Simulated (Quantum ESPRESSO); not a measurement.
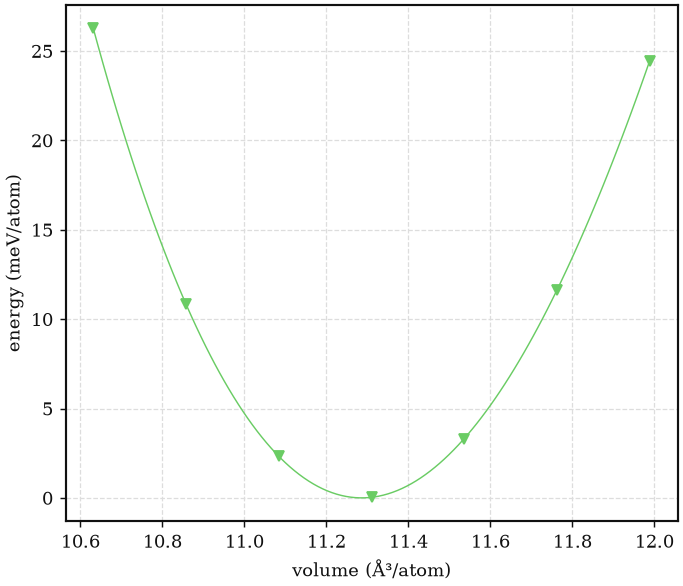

The plot gives the computed energy against volume for GaN, space group P6_3mc (No. 186).

The given structure:
```cif
data_structure
_symmetry_space_group_name_H-M 'P 1'
_symmetry_Int_Tables_number 1
_cell_length_a 3.1800
_cell_length_b 3.1800
_cell_length_c 5.1660
_cell_angle_alpha 90.000
_cell_angle_beta 90.000
_cell_angle_gamma 120.000
_cell_volume 45.24
loop_
_atom_site_label
_atom_site_type_symbol
_atom_site_fract_x
_atom_site_fract_y
_atom_site_fract_z
_atom_site_occupancy
Ga1 Ga 0.66667 0.33333 0.50000 1
Ga2 Ga 0.33333 0.66667 0.00000 1
N1 N 0.66667 0.33333 0.87500 1
N2 N 0.33333 0.66667 0.37500 1
```

Computed with Quantum ESPRESSO 7.5: plane-wave DFT, no spin polarisation; energies at scaled volumes of the given cell, shape and fractions fixed, counted from the fit's minimum, third-order Birch-Murnaghan fit. Level: r2SCAN.

k mesh 6×6×3; occupations Fermi–Dirac; smearing width 0.05 eV; potentials SG15 PBE 1.2; wave cutoff 1197 eV; density cutoff 4789 eV.

This calculation gives: equilibrium volume 11.29 Å³/atom and bulk modulus 199 GPa.

Now N is replaced by P on all its sites, which gives GaP in the same structure. The second calculation uses k mesh 4×4×2. What happens?

The equilibrium volume rises from 11.29 to 20.00 Å³/atom (+77 %) and the bulk modulus falls from 199 to 92 GPa (−54 %).

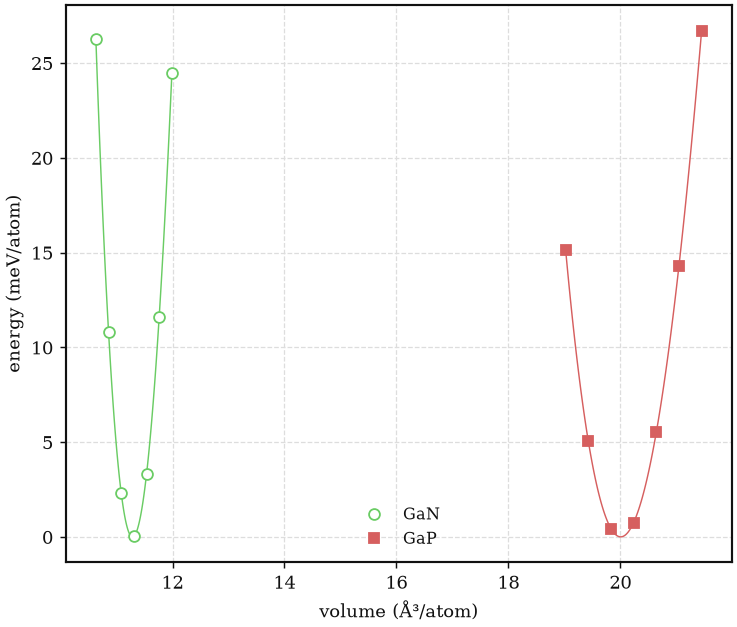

The two results together.

For GaN, limits of the calculation: potentials made for another functional; the atomic fractions, and in a volume scan the shape, are frozen while scaling, which makes layered, chain and framework solids too stiff.

For GaP, limits of the calculation: coarse k mesh; potentials made for another functional; the atomic fractions, and in a volume scan the shape, are frozen while scaling, which makes layered, chain and framework solids too stiff.

V0 and the bulk modulus come from third-order Birch–Murnaghan fits.

Time and hardware: of two timed runs behind this (r2SCAN equation of state; inputs of 4 atoms), the shorter needed 11 min of wall time and the longer 28 min, on 4 MPI ranks of Arm Neoverse N1 or Arm Neoverse V1. Launch command: `OMP_NUM_THREADS=1 mpirun -n 4 pw.x -nk 2 -in pw.in > pw.out`. The hosts were shared with other jobs, which can slow a run.
